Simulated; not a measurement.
# ZrO2: the cost of one run

Computed with an electronic-structure code (DFT PBE, scalar-relativistic, plane waves, PAW, unless a step's input says otherwise).

The COD entry's cell or inner coordinates are ideal or old and differ from later refinements, so a difference from it is no clean test against experiment.

3 further runs of the same task are left out: 3 set aside as unsound or not needed.

## (1) The starting structure

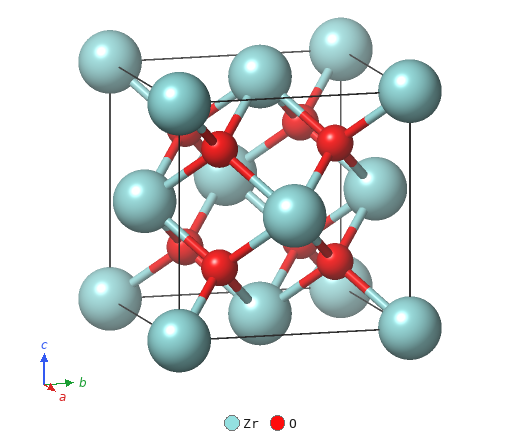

The starting structure, seen slightly off an axis (zirconium light teal, oxygen red). Atoms on the faces are drawn again on the opposite ones. The cell drawn here is the conventional one.

As a file:

```cif
data_structure
_symmetry_space_group_name_H-M 'Fm-3m'
_symmetry_Int_Tables_number 225
_cell_length_a 5.1158
_cell_length_b 5.1158
_cell_length_c 5.1158
_cell_angle_alpha 90.000
_cell_angle_beta 90.000
_cell_angle_gamma 90.000
_cell_volume 133.89
loop_
_atom_site_label
_atom_site_type_symbol
_atom_site_symmetry_multiplicity
_atom_site_Wyckoff_symbol
_atom_site_fract_x
_atom_site_fract_y
_atom_site_fract_z
_atom_site_occupancy
Zr1 Zr 4 a 0.00000 0.00000 0.00000 1
O1 O 8 c 0.25000 0.75000 0.75000 1
```

It is the result of an earlier relaxation at this level (volume 11.16 Å³/atom; gap on the mesh: 3.32 eV).

## (2) Relaxing at 25 GPa

At a set pressure the run lowers the enthalpy E + PV, so the energy alone may rise along the way.

The input, input.yaml:

```yaml
crystal:
  lattice:
    - [0.0, 2.5578981887, 2.5578981887]
    - [2.5578981887, 0.0, 2.5578981887]
    - [2.5578981887, 2.5578981887, 0.0]
  atoms:
    - { symbol: Zr, position: [0.0, 0.0, 0.0] }
    - { symbol: O, position: [0.25, 0.25, 0.25] }
    - { symbol: O, position: [0.75, 0.75, 0.75] }
basis:
  ecutwfc: 420
kpoints:
  mp_grid: { grid: [8, 8, 8] }
hamiltonian:
  xc: pbe
scf:
  occupations: { method: fixed }
output:
  forces: true
  stress: true
  eigenvalues: true
relax:
  adjacent_minimum: "off"
  f_tol: 0.001
  max_steps: 60
  cell: { stress_tol: 0.02, p_target: 25.0 }
```

Run with:

```sh
$ dft run input.yaml --threads 1 --pin off --max-ram 3072MiB --backend cpu --events-out ev --progress --plain --runs-dir out
```

**Question.** How long does this run take on 1 thread of Intel Xeon Platinum 8259CL at 2.50GHz (Skylake/Cascade Lake), shared host, and how much memory does it need?

About 12 s, with a peak of 0.36 GiB.
